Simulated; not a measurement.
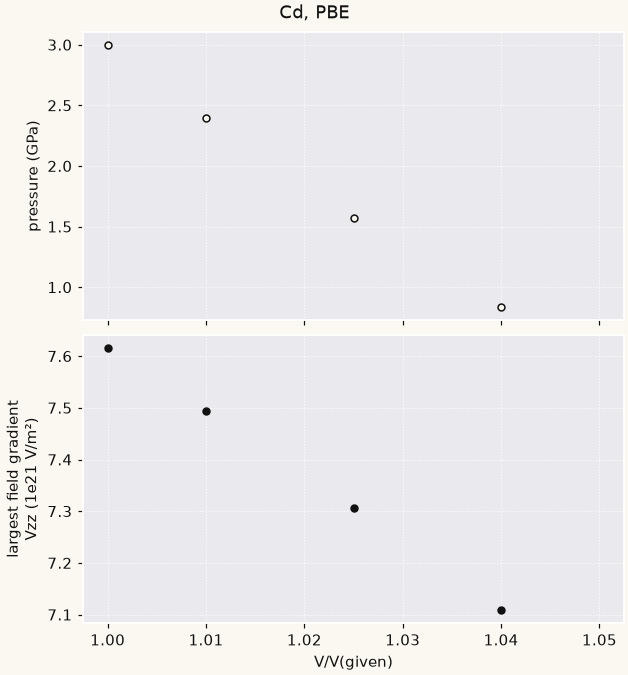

The figure shows the pressure and largest field gradient Vzz against V/V(given) for Cd, space group P6_3/mmc (No. 194).

The given structure:
```
Cd
1.0
     2.97887    0.00000    0.00000
    -1.48944    2.57978    0.00000
     0.00000    0.00000    5.61765
Cd
2
Direct
  0.33333 0.66667 0.25000
  0.66667 0.33333 0.75000
```

Method: periodic Kohn-Sham DFT of a crystal at fixed atoms, scaled to the stated factor times the given cell; pressure positive in compression. Level: PBE.

- method: frozen-core PAW
- relativity: scalar
- k mesh: 14×14×7
- occupations: Fermi–Dirac
- smearing width: 0.05 eV
- wave cutoff: 420 eV
- PAW set: soft_2

V(given) is 21.59 Å³/atom.

The point at V/V(given) 1.050 is left out of the plot. What does the calculation give there?

```json
{"V/V(given)": "1.050", "pressure (GPa)": "0.386", "largest field gradient Vzz (1e21 V/m²)": "6.975"}
```

Note: field gradient without spin-orbit coupling on heavy atoms; no gap: field gradients move with the k mesh; the volumes run don't bracket the minimum of the energy, so any equilibrium value is extrapolated; the atomic fractions, and in a volume scan the shape, are frozen while scaling, which makes layered, chain and framework solids too stiff.

Cost: 5 timed runs behind this (inputs of 2 atoms) needed 4.3 to 11 s of wall time each (median 6.1 s), on one thread of Arm Neoverse V2. Launch command: `dft run input.yaml --threads 1 --pin off --max-ram 3072MiB --backend cpu --events-out ev --progress --plain --runs-dir out`. The hosts were shared with other jobs. The program was a development build.
